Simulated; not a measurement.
# VS2: one candidate of a structure search, part 2 of 2

The task: take a trial cell of VS2 to zero force and stress.

DFT PBE, scalar-relativistic, plane waves, PAW. Earlier steps stand in the parts before.

### Step 4. Relaxation repeated from the relaxed cell

input.yaml reads:

```yaml
crystal:
  lattice:
    - [3.1908635251, 0.0, 0.0]
    - [-1.5954317625, 2.7633688727, 0.0]
    - [0.0, 0.0, 6.7569908715]
  atoms:
    - { symbol: V, position: [0.0, 0.0, 0.0], spin: 0.47 }
    - { symbol: S, position: [0.6666666667, 0.3333333333, 0.7831663451] }
    - { symbol: S, position: [0.3333333333, 0.6666666667, 0.2168336549] }
basis:
  ecutwfc: 420
kpoints:
  mp_grid: { grid: [18, 18, 8] }
hamiltonian:
  xc: pbe
scf:
  occupations: { method: gaussian, width: 0.1 }
output:
  forces: true
  stress: true
  eigenvalues: true
  populations: true
  write_density: true
  write_potential: true
  elf: true
  volumetric_format: npy
magnetization:
  spin_polarized: true
relax:
  adjacent_minimum: "off"
  f_tol: 0.01
  max_steps: 80
  cell: { stress_tol: 0.05 }
```

On the command line:

```
$ dft run input.yaml --threads 1 --pin off --max-ram 2560MiB --backend cpu --events-out ev --progress --plain --runs-dir out
```

Standard output (excerpt; [...] marks lines left out):

```text
Warning: RAYON_NUM_THREADS=1 ignored (pool sized by the plan → 1); use --threads N
[...]
Pseudopotentials: kind: paw
Pseudopotential: V, paw, valence charge 13, recommended cutoff 420 eV (normal), V.paw
Pseudopotential: S, paw, valence charge 6, recommended cutoff 420 eV (normal), S.paw
Functional definition: PBE
[...]
Crystal: 3 atoms, lattice volume = 59.580 Å³
Basis set: ecut = 420 eV, 1199 PW (Γ), exchange–correlation on 48×48×96 points (8 copies of the dense FFT grid, shifted against one another)
Bands: 17, of which v1, the nominal top of the filled ones, is band 13 counted from 1 (12 counted from 0)
Symmetry: 12 space group operations
Space group: P-3m1 (ITA 164), of the structure as read, at distance tolerance 3.9e-5 Å
Magnetic group: BNS 164.85 (UNI 1315), of the structure as read, at distance tolerance 3.9e-5 Å
k-points: 266 of 2592
[...]
Starting moments: Σ|m| = 0.47 μB on 1 of 3 sites
[...]
  k-point 0 ↑: bands = ["-57.8371", "-31.6498", "-31.6498", "-31.6076", "-7.2360", "-5.9418", "1.5074", "4.3182", "4.3182", "5.6095", "6.8118", "6.8118", "6.9614", "7.6200", "7.6200", "10.4705", "10.4705"]
[...]
--- Relaxed structure (1 steps of the walk, 1 accepted, 1 SCFs on fresh bases) ---
  F+E_penalty+E_count = -4719.14951157 eV   max|allowed force component| = 5.229e-4 eV/Å   (the final SCF, on the basis selected at the relaxed cell)
  cell:  # Å, volume = 59.5800 Å³
    - [3.1908635250735777, -2.886757014314315e-11, 0.0]
    - [-1.5954317625117889, 2.7633688727373165, 0.0]
    - [0.0, 0.0, 6.7569908715]
  atoms:
    - { symbol: V, position: [0.0, 0.0, 0.0] }
    - { symbol: S, position: [0.6666666666666667, 0.33333333333333337, 0.7831663451] }
    - { symbol: S, position: [0.33333333333333337, 0.6666666666666667, 0.2168336549] }
--- Löwdin populations: 3 sites ---
  site symbol       q [e]    m [muB]
     0      V     12.3395     0.5269
     1      S      6.2275    -0.0342
     2      S      6.2275    -0.0342
  spilling = 0.008218 (of n_electrons = 25.000000)
```

Wall time 65 s (1 thread of Intel Xeon Platinum 8488C (Sapphire Rapids), shared host); peak memory 0.77 GiB.

Step by step:

```
step  energy from step 1 (eV/cell)  largest force component (eV/Å)  pressure (GPa)  volume (Å³)
   1                        0.0000                          0.0005            0.00        59.58
   2                        0.0000                          0.0005            0.00        59.58
```

Step 1 is the start. Step 2 repeats the geometry before it on a plane-wave basis chosen anew for that cell, so its energy need not be comparable with the rows above.

|  | before | after | change |
| --- | --- | --- | --- |
| a (Å) | 3.191 | 3.191 | 0.0 % |
| b (Å) | 3.191 | 3.191 | 0.0 % |
| c (Å) | 6.757 | 6.757 | 0.0 % |
| volume (Å³/atom) | 19.86 | 19.86 | 0.0 % |
| shortest distance (Å) | 2.354 | 2.354 | 0.0 % |
| space group (0.01 Å) | P-3m1 | P-3m1 | same |

The run keeps the 12 symmetry operations of the start, so it could not have lowered the symmetry.

Per atom:

```csv
atom,moment in the atom's sphere (μB),Löwdin electrons
V1,0.42,12.34
S2,-0.02,6.23
S3,-0.02,6.23
```

The Löwdin counts miss 0.21 of the 25 electrons, which the atomic orbitals do not span, so they are no charges.

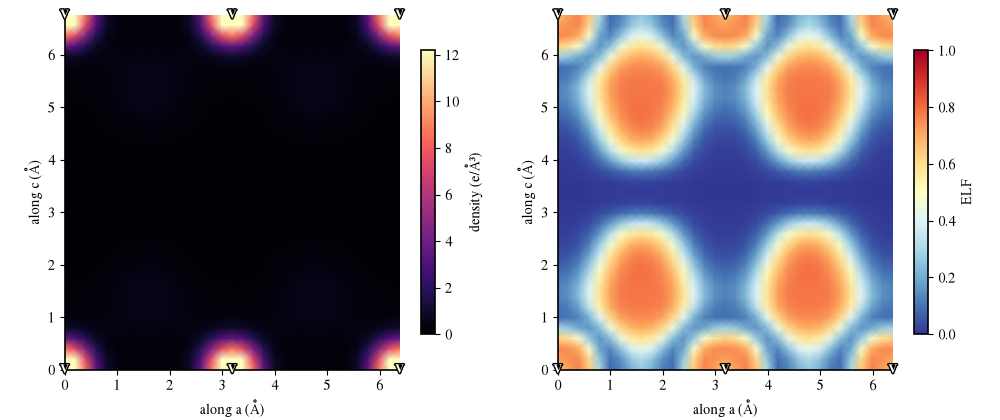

Density (left) and ELF (right) in a lattice plane of the grid's cell (edges 3.19 and 6.76 Å, at 0.000 of the third edge), which holds V. Only atoms in the plane are labelled; the density scale stops at 12.19 e/Å³. Both are smooth fields of the valence electrons: close to the nuclei they are not physical.

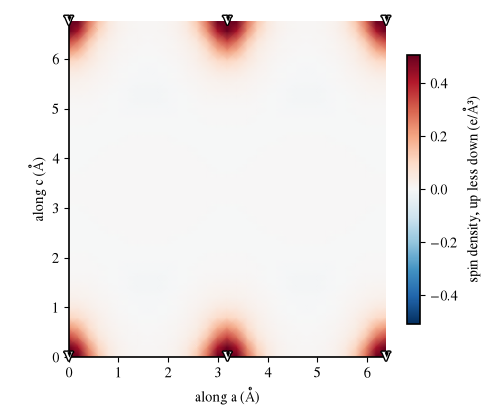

Spin density in a lattice plane of the grid's cell (edges 3.19 and 6.76 Å, at 0.000 of the third edge), which holds V.

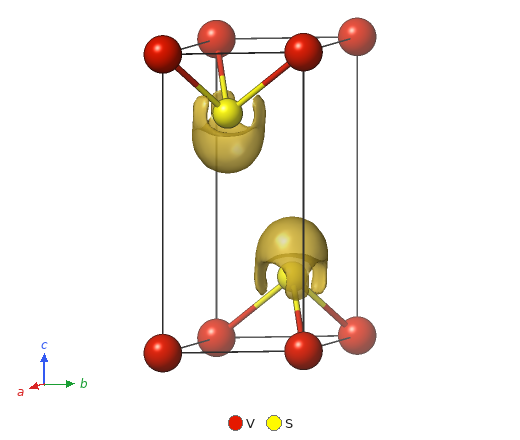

Surface of ELF = 0.85, drawn in one cell.

Outside the cores ELF peaks at 0.95 beside S, off the lines to its neighbours, 0.9 Å from S.

### Step 5. Variant: ecutwfc 800 eV, xc_grid 2

input.yaml: that of step 4 with these lines changed.

```diff
@@ -10,3 +10,4 @@
 basis:
-  ecutwfc: 420
+  ecutwfc: "800 eV"
+  xc_grid: 2
 kpoints:
@@ -19,15 +20,5 @@
   forces: true
+  eigenvalues: true
   stress: true
-  eigenvalues: true
-  populations: true
-  write_density: true
-  write_potential: true
-  elf: true
-  volumetric_format: npy
 magnetization:
   spin_polarized: true
-relax:
-  adjacent_minimum: "off"
-  f_tol: 0.01
-  max_steps: 80
-  cell: { stress_tol: 0.05 }
```

On the command line:

```
$ dft run input.yaml --threads 1 --pin off --max-ram 2560MiB --backend cpu --events-out ev --progress --plain --runs-dir out
```

Standard output (excerpt; [...] marks lines left out):

```text
Warning: RAYON_NUM_THREADS=1 ignored (pool sized by the plan → 1); use --threads N
[...]
Pseudopotentials: kind: paw
Pseudopotential: V, paw, valence charge 13, recommended cutoff 420 eV (normal), V.paw
Pseudopotential: S, paw, valence charge 6, recommended cutoff 420 eV (normal), S.paw
Functional definition: PBE
[...]
Crystal: 3 atoms, lattice volume = 59.580 Å³
Basis set: ecut = 800 eV, 3085 PW (Γ), exchange–correlation on 60×60×128 points (8 copies of the dense FFT grid, shifted against one another)
Bands: 17, of which v1, the nominal top of the filled ones, is band 13 counted from 1 (12 counted from 0)
Symmetry: 12 space group operations
Space group: P-3m1 (ITA 164), of the structure as read, at distance tolerance 3.9e-5 Å
Magnetic group: BNS 164.85 (UNI 1315), of the structure as read, at distance tolerance 3.9e-5 Å
k-points: 266 of 2592
[...]
Starting moments: Σ|m| = 0.47 μB on 1 of 3 sites
[...]
Spin contamination: 0.0126 ħ² per cell (⟨S²⟩ above its minimum at these occupations)
Per-site moments (μB) at R_I (Å): [(0.4239582396594865, 0.970954737601864), (-0.02166439573355412, 0.970954737601864), (-0.021664395733554116, 0.9709547376018642)]
Free energy (F): -4719.152866 eV
[...]
E sigma→0 (E₀):  -4719.148942 eV
Entropy (-TS):   -0.007849 eV (-2.616 meV/atom)
Fermi energy:    7.181745 eV
[...]
--- Forces (eV/Å), atoms counted from 1 ---
  atom   1  V      0.00000000     0.00000000     0.00000000
  atom   2  S     -0.00000000    -0.00000000     0.00086588
  atom   3  S      0.00000000     0.00000000    -0.00086588
[...]
--- Stress (GPa, compression-positive) ---
       -0.028054      -0.000000      -0.000000
       -0.000000      -0.028054       0.000000
        0.000000      -0.000000       0.011146
  P = ⅓ Tr σ = -0.0150 GPa (-0.150 kbar)
--- Band table (eV; the first three rows and the last of 532) ---
  k-point 0 ↑: bands = ["-57.8397", "-31.6515", "-31.6515", "-31.6094", "-7.2364", "-5.9423", "1.5070", "4.3179", "4.3179", "5.6091", "6.8110", "6.8110", "6.9607", "7.6196", "7.6196", "10.4698", "10.4698"]
[...]
```

Run time: 67 s. Hardware: 1 thread of Intel Xeon Platinum 8488C (Sapphire Rapids), shared host; peak memory 1.3 GiB.

```csv
run,ending,energy change,pressure (GPa),gap (eV),abs. moment (μB),force (eV/Å),cycles,time
step 4,converged,0,0.0,0.00,0.61,0.00,-,65 s
variant,converged,-1.1 meV/atom,0.0,0.00,0.61,0.00,11,67 s
```

Changing the cutoff and numerical grids moves the energy by -1.1 meV/atom.

### Step 6. Summary of results

This closing draws on all 2 parts. Changes of volume or cell count from the first structure of part 1.

| quantity | value |
| --- | --- |
| symmetry at the end (tolerance 0.05 Å) | space group P-3m1 (No. 164) |
| conventional cell | a = 3.191 Å, b = 3.191 Å, c = 6.757 Å, α = 90.00°, β = 90.00°, γ = 120.00° |
| volume | 19.86 Å³/atom |
| energy over the elements | -0.87 eV/atom |
| gap on the mesh | none (metal) |
| total moment | 0.47 μB/cell |

In words: The space group P-3m1 (No. 164) is kept, and the volume per atom grows by 8.5 % from the first guess. A negative formation energy is needed for stability but isn't enough; other structures and compounds were not set against it here. No finished test with a distortion of lower symmetry is shown, so the end may be a saddle point. Layers here are held mostly by dispersion, which this level lacks, so their spacing and the stiffness across them are unreliable there. Other magnetic orders were not searched.
